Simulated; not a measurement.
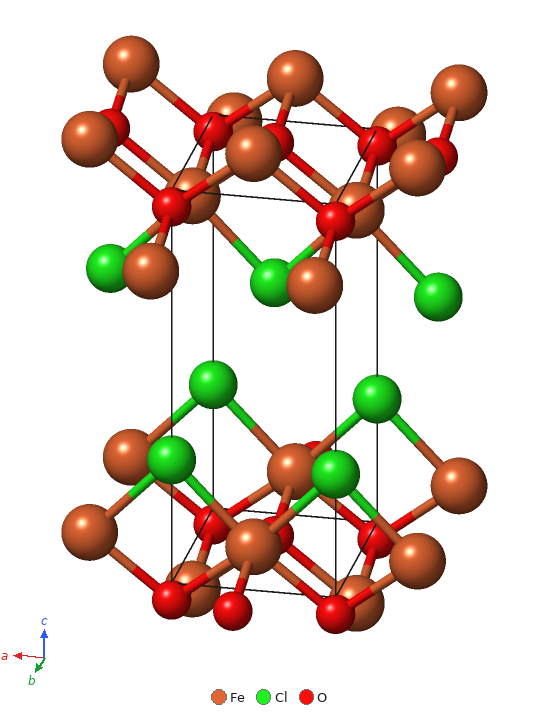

Structure drawing (ball-and-stick), viewed from a general direction. One conventional unit cell is framed, with atoms on its boundary repeated. Periodic images bonded to atoms of the box are shown as well.

FeClO, space group Pmmn (No. 59), a = 3.33 Å, b = 3.84 Å, c = 8.51 Å, α = 90.00°, β = 90.00°, γ = 90.00°.

Level of theory and settings: unnamed code, DFT PBE+U, scalar-relativistic, plane waves, PAW, a kinetic-energy cutoff of 420 eV, a 6×6×4 sampling of the Brillouin zone, Gaussian smearing of 0.05 eV, U_eff = 4.00 eV on Fe d, collinear spins. The state is antiferromagnetic, in a cell of 6 atoms.

### Is it conducting or gapped at this level?

A semiconductor at this level, with a gap of 1.30 eV on the k-mesh (the true edges may lie between mesh points, so the gap can be somewhat smaller).

The model was built from a structure based on an entry of the Crystallography Open Database. It was relaxed at fixed volume with DFT PBE+U, scalar-relativistic, plane waves, PAW.

Timing: the PBE+U fixed-volume relaxation behind this (6 atoms in its input) took 68 s on 4 threads of Arm Neoverse V1, with a peak memory of 0.69 GiB. The host was shared with other jobs. The program was a development build.
